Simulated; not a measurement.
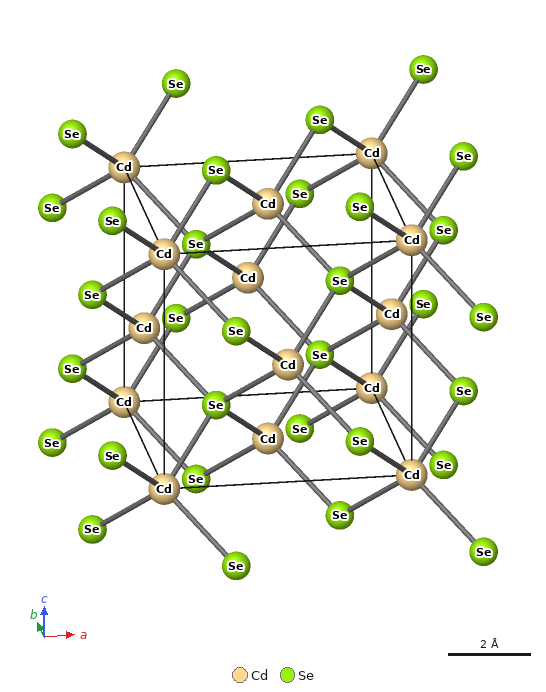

Reference structure: a symmetric starting cell of CdSe (made from another compound by putting Se in place of Te). Style: ball-and-stick. Shown: the conventional cell (4 times the calculation's cell), from a free direction. Lengths and directions refer to the drawn axes.

These are results of DFT PBE, scalar-relativistic, plane waves, PAW, not measurements. Settings: plane-wave cutoff 420 eV; k-point mesh 10 × 10 × 10; occupations gaussian; smearing width 0.01 eV; no spin polarisation.

Now this is done to it. All lengths are scaled by +4.8 % (volume +15.1 %), the atoms keeping their fractional coordinates. No relaxation follows. The starting cell wasn't computed here and needn't be at equilibrium, so the pressure needn't be due to the change alone.

Question: What is the effect?

Answer: The pressure is −4.2 GPa (not all of it need come from the change, since the unchanged cell can be under pressure at this level too). All forces vanish by symmetry. Among the bonded contacts that change: Cd–Se 2.669 → 2.797 Å. The space group stays F-43m (No. 216).

The changed structure in the same view:

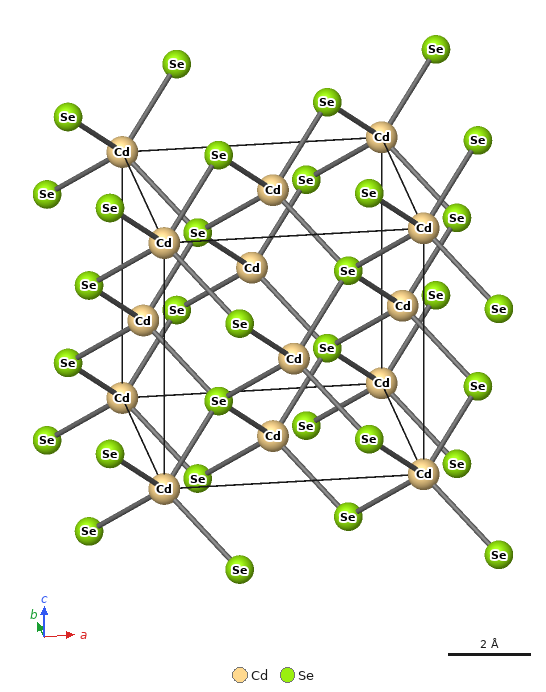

Timing: the PBE single point behind this (2 atoms in its input) took 11 s on one thread (processor not recorded). Launch command: `dft run input.yaml --threads 1 --pin off --max-ram 1331MiB --backend cpu --events-out ev --progress --plain --runs-dir out`. The program was a development build.
